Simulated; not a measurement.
```cif
data_structure
_symmetry_space_group_name_H-M 'P 1'
_symmetry_Int_Tables_number 1
_cell_length_a 5.5120
_cell_length_b 5.5120
_cell_length_c 9.3950
_cell_angle_alpha 72.942
_cell_angle_beta 72.942
_cell_angle_gamma 60.000
_cell_volume 232.58
loop_
_atom_site_label
_atom_site_type_symbol
_atom_site_fract_x
_atom_site_fract_y
_atom_site_fract_z
_atom_site_occupancy
La1 La 0.62521 0.62521 0.12437 1
La2 La 0.12521 0.12521 0.62437 1
La3 La 0.87438 0.87438 0.37685 1
La4 La 0.37438 0.37438 0.87685 1
Mg1 Mg 0.99980 0.99980 0.00060 1
Mg2 Mg 0.49980 0.49980 0.50060 1
Ge1 Ge 0.74980 0.74980 0.75061 1
Ge2 Ge 0.24980 0.24980 0.25061 1
O1 O 0.93093 0.80611 0.87274 1
O2 O 0.43093 0.30611 0.37274 1
O3 O 0.39022 0.93093 0.87274 1
O4 O 0.89022 0.43093 0.37274 1
O5 O 0.80611 0.39022 0.87274 1
O6 O 0.30611 0.89022 0.37274 1
O7 O 0.10937 0.56867 0.62845 1
O8 O 0.60937 0.06867 0.12845 1
O9 O 0.69351 0.10937 0.62845 1
O10 O 0.19351 0.60937 0.12845 1
O11 O 0.56867 0.69351 0.62845 1
O12 O 0.06867 0.19351 0.12845 1
```

Space group R-3.

All numbers below come from DFT PBEsol, scalar-relativistic, plane waves, PAW.

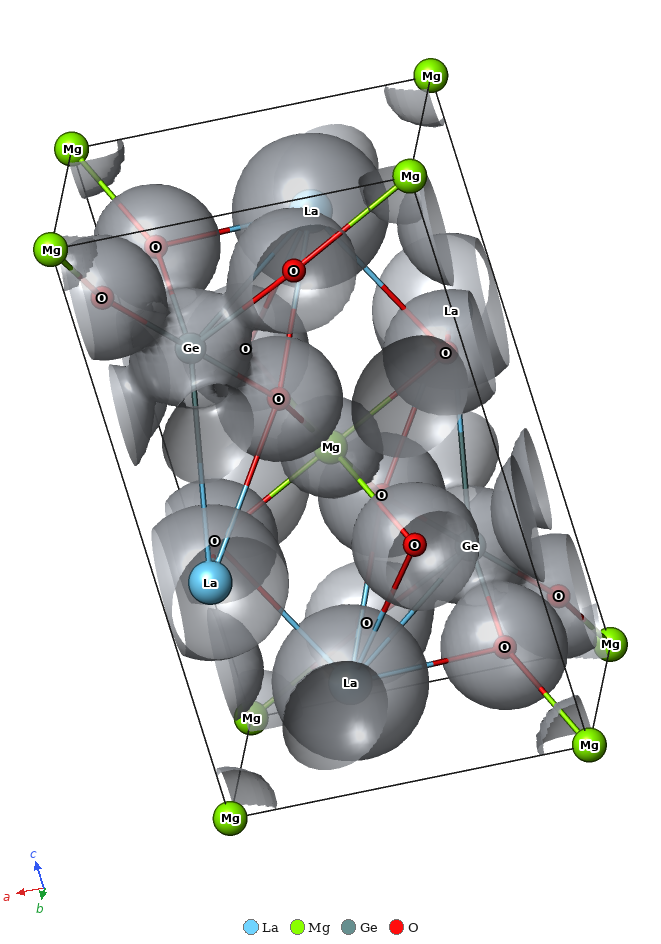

La$_{2}$MgGeO$_{6}$. Isosurface of the valence pseudo-density at 0.6 e/Å³ (grey), seen at an oblique angle. Sticks mark near contacts.

> How is the density connected at this value?

At this value the density breaks into separate islands; it holds about 75 % of the electrons treated as valence (semicore included). It bridges the shortest Ge–O (1.90 Å) contacts, where the density stays above the isovalue. It is pinched off along the shortest Mg–O (2.04 Å), La–O (2.41 Å) and La–Ge (3.30 Å) contacts. On the grid the lowest density along these lines, outside the cores, is 0.78 e/Å³ (Ge–O, 1.90 Å), 0.3 e/Å³ (Mg–O, 2.04 Å), 0.43 e/Å³ (La–O, 2.41 Å) and 0.11 e/Å³ (La–Ge, 3.30 Å).

> Does the calculation give a band gap?

It is gapped, with a Kohn–Sham gap of 4.4 eV on the k-point mesh, an upper bound to the gap of this method.

The PBEsol single point behind this (20 atoms in its input) took 1.6 s (wall time) on 8 threads of Arm Neoverse V1, with a peak memory of 0.8 GiB. Command: `dft run input.yaml --threads 8 --pin off --max-ram 14336MiB --backend cpu --events-out ev --progress --plain --runs-dir out`. The host was shared, and the program was a development build.
